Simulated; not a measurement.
ZrN

```
Zr N
1.0
     2.19392    2.19392    0.00000
    -2.19392    2.19392    0.00000
     0.00000    0.00000    4.68885
Zr N
2 2
Direct
  0.50000 0.50000 0.00000
  0.00000 0.00000 0.50000
  0.00000 0.00000 0.00000
  0.50000 0.50000 0.50000
```

Space group I4/mmm; a structure from a database of computed crystals, not necessarily the ambient phase; changed on purpose from its base cell (biaxial strain in the a-b plane, c and atoms relaxed: -4.5 %); computed pressure about 24 GPa in this cell.

Method: DFT PBE, scalar-relativistic, plane waves, PAW.

What will maps of the valence pseudo-density and electron localisation function show?

Answer. Zr–Zr (3.10 Å): ρ is about 0.21 e/Å³ halfway; the ELF is about 0.15 at the midpoint (no localised pair shows between them).
Zr–N (2.34 Å): ρ at the midpoint is about 0.4 e/Å³; the ELF peaks at about 0.80 in the valence shell of N, 0.6 Å from its nucleus, and drops to about 0.10 between the two atoms; no localised pair shows between them.

Metal or insulator at this level of theory?

Answer. It has no gap at the Fermi level at this level of theory.

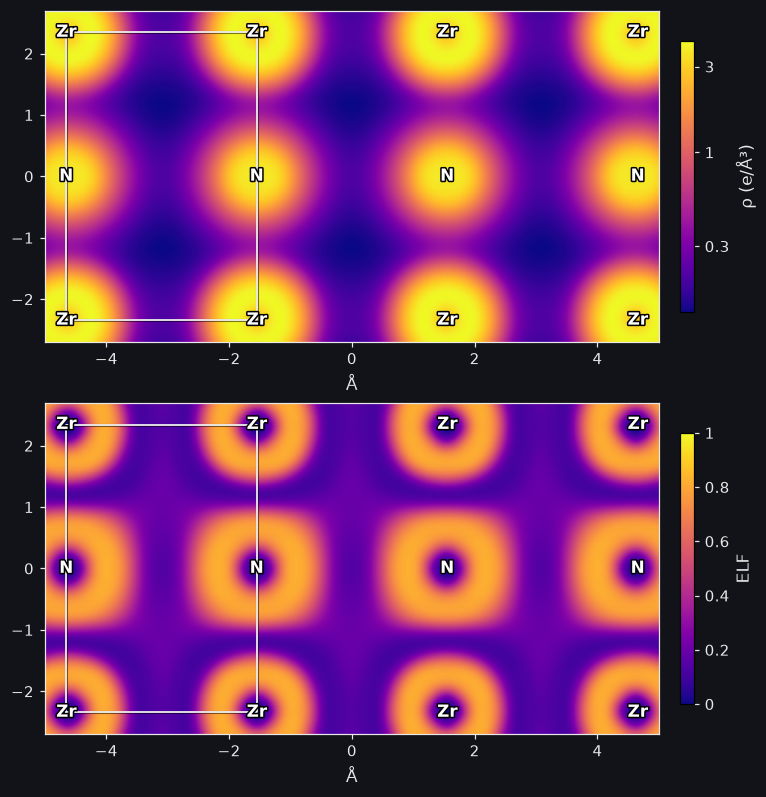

Computed valence pseudo-density and electron localisation function on the (100) plane of the conventional cell, in this order. 

The density is the valence pseudo-density of a PAW calculation; it isn't the true density close to the nuclei.

The PBE cell relaxation behind this (4 atoms in its input) needed 2.6 min of wall time on one thread (processor not recorded). Command: `dft run input.yaml --threads 1 --pin off --max-ram 1331MiB --backend cpu --events-out ev --progress --plain --runs-dir out`. The program was a development build.
